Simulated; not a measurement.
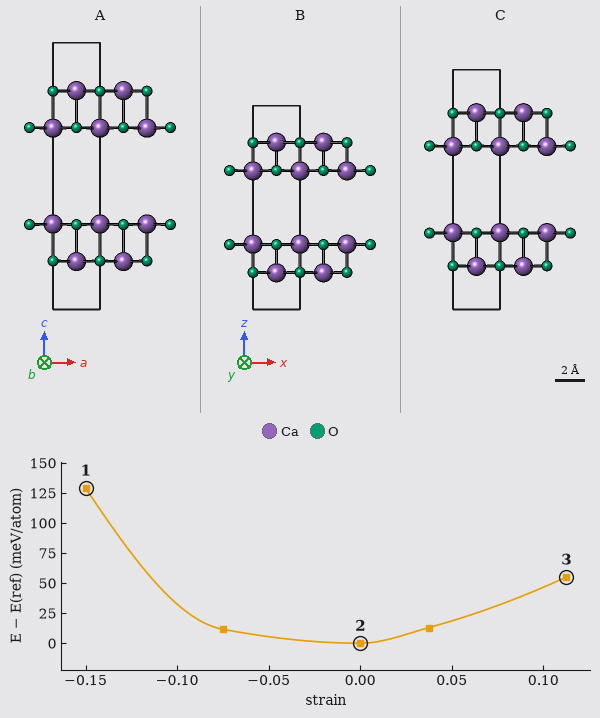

Solid CaO (I4/mmm): the cell is strained along z alone, with the atoms kept at their fractional coordinates. x, y and z are the Cartesian axes of the input. The frames are shuffled; the numbered points of the plot belong to them. The picture is a ball-and-stick view of the conventional cell (2 times the calculation's cell), repeated 2 × 2 × 1 with one cell outlined, seen along the b axis. Lengths and directions refer to the drawn axes.

These are results of DFT PBEsol, scalar-relativistic, plane waves, PAW, not measurements. Set-up: plane-wave cutoff 420 eV; k-point mesh 12 × 12 × 12; occupations gaussian; smearing width 0.05 eV; no spin polarisation. Energies (free energies at the smearing named) are counted from the cell as listed in its source, which wasn't relaxed.

### Match the frames to the points.

Point 1 is frame B (the strain −0.15, 129.1 meV/atom); 2 is frame C (the strain 0.00, 0.0 meV/atom); 3 is frame A (the strain 0.1125, 55.1 meV/atom). Of the computed points the lowest is at the strain 0.00, 0.0 meV/atom. The unrelaxed reference is under a pressure of −2.7 GPa, which tilts the curve. The distortion keeps the space group I4/mmm. At the strain −0.15 the cell of the drawing goes c 17.027 → 14.473 Å.

Run times: 5 of the runs behind this (PBEsol single point; inputs of 4 atoms) needed 4.3 to 5 s of wall time each (median 4.7 s), on one thread (processor not recorded). The program was a development build.
